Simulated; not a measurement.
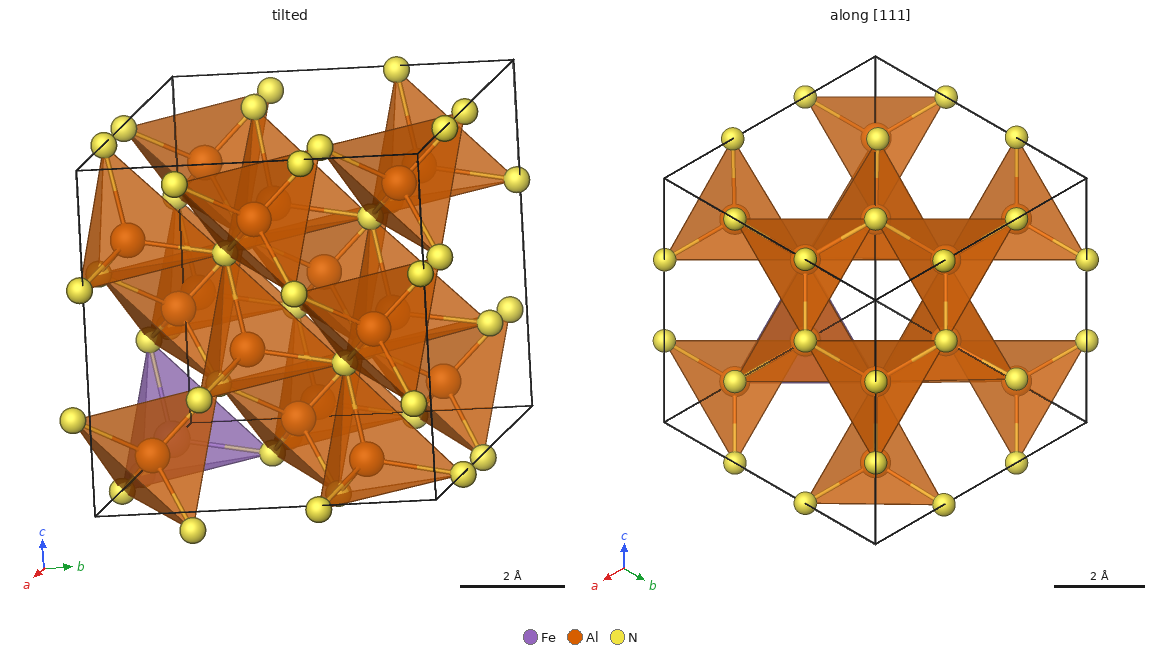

Shown here is a polyhedral view of the crystal, taken slightly off an axis and along [111]. The simulation cell is drawn as a box. Some atoms of the next cells are drawn as well. Cell: a = 7.388 Å, b = 7.388 Å, c = 7.388 Å, α = 78.93°, β = 78.93°, γ = 78.93°.

Describe the crystal.

The solid is Al17FeN18. Space group R3m (No. 160), lattice rhombohedral (trigonal R). The cell has 36 atoms, namely 17 Al, 1 Fe, 18 N. The polyhedra are AlN4 tetrahedra and FeN4 tetrahedra; they share corners. Around each Fe lie four N in a tetrahedral arrangement at about 2.0 Å. Al bonds to four N in a tetrahedral arrangement at about 1.9 Å. Counting atoms within bonding range gives coordination numbers of N 4. The bonds build a three-dimensional framework.

The initial geometry was a structure listed in the Materials Project, repeated into a supercell with a point defect put in. The atoms were relaxed in a fixed cell with the program, DFT PBE, scalar-relativistic, plane waves, PAW.

Timing: the PBE relaxation behind this (36 atoms in its input) took 97 s of wall time on 4 threads of Arm Neoverse V2, with a peak memory of 1.2 GiB. The host was shared, so the time is rough. The program was a development build.
